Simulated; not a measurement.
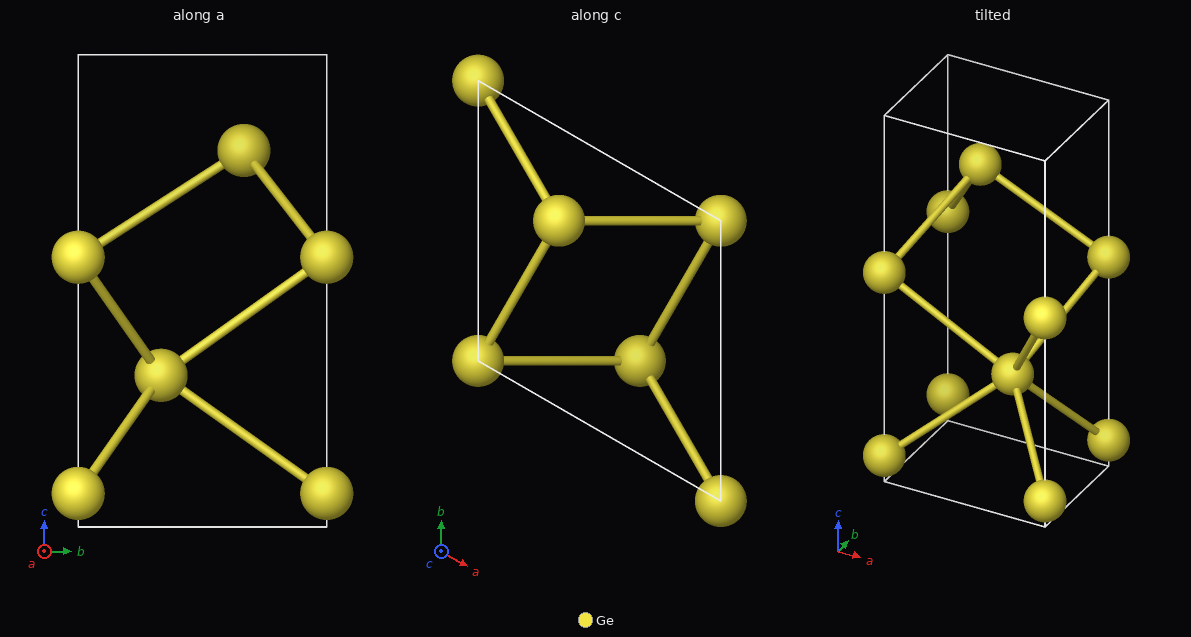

A ball-and-stick rendering, viewed along the a axis, along the c axis and slightly off an axis. The wireframe shows the conventional unit cell.

How many atoms are there in one cell?

4 (germanium), counting shared atoms by their share.

What are the crystal system and the lattice centring?

Primitive hexagonal lattice; the crystal system is trigonal.

Does the bonding give isolated units, chains, sheets or a framework?

The bonds build a three-dimensional framework.

Source of the structure: a structure listed in the Materials Project. The cell was then strained or its atoms displaced on purpose. A calculation with the program used it as input.

Timing: the PBEsol single point behind this (4 atoms in its input) took 7.4 s on 2 threads of Intel Xeon Platinum 8488C (Sapphire Rapids), with a peak memory of 0.56 GiB. The host was shared, and the program was a development build.
